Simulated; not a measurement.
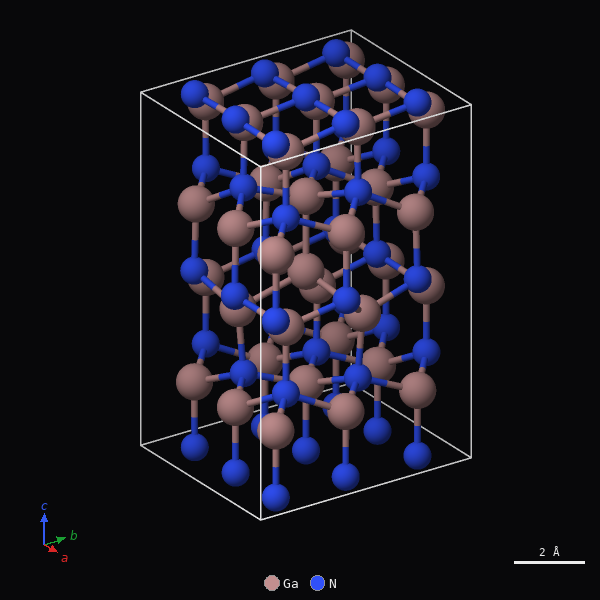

The figure gives a ball-and-stick picture of the atoms, viewed slightly off an axis. The parallelepiped is the supercell. The host is GaN, in a cell of 72 sites, and the cell carries a charge of -1.

What kind of defect was put in?

Answer. Gallium on a nitrogen site (an antisite). It is bonded to four Ga in a distorted tetrahedral arrangement at about 2.2 to 2.3 Å.

Method used: DFT PBE, scalar-relativistic, plane waves, PAW. It ran with a 420 eV plane-wave basis, a 1×1×1 sampling of the Brillouin zone, Gaussian smearing of 0.01 eV, collinear spins.

Does a spin moment come with the defect?

Answer. Yes, a net moment of 3.0 μB per cell in this solution.

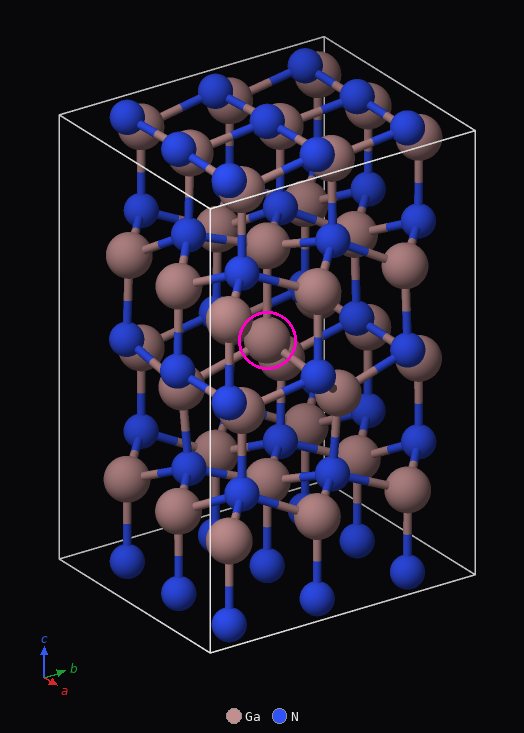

The same cell with a ring at the defect's site.

The atoms were relaxed in the host's cell with DFT PBE, scalar-relativistic, plane waves, PAW.

The PBE relaxation behind this (72 atoms in its input) took 58 s of wall time on 4 threads of Arm Neoverse V2, with a peak memory of 2.1 GiB. The machine was shared, and the program was a development build.
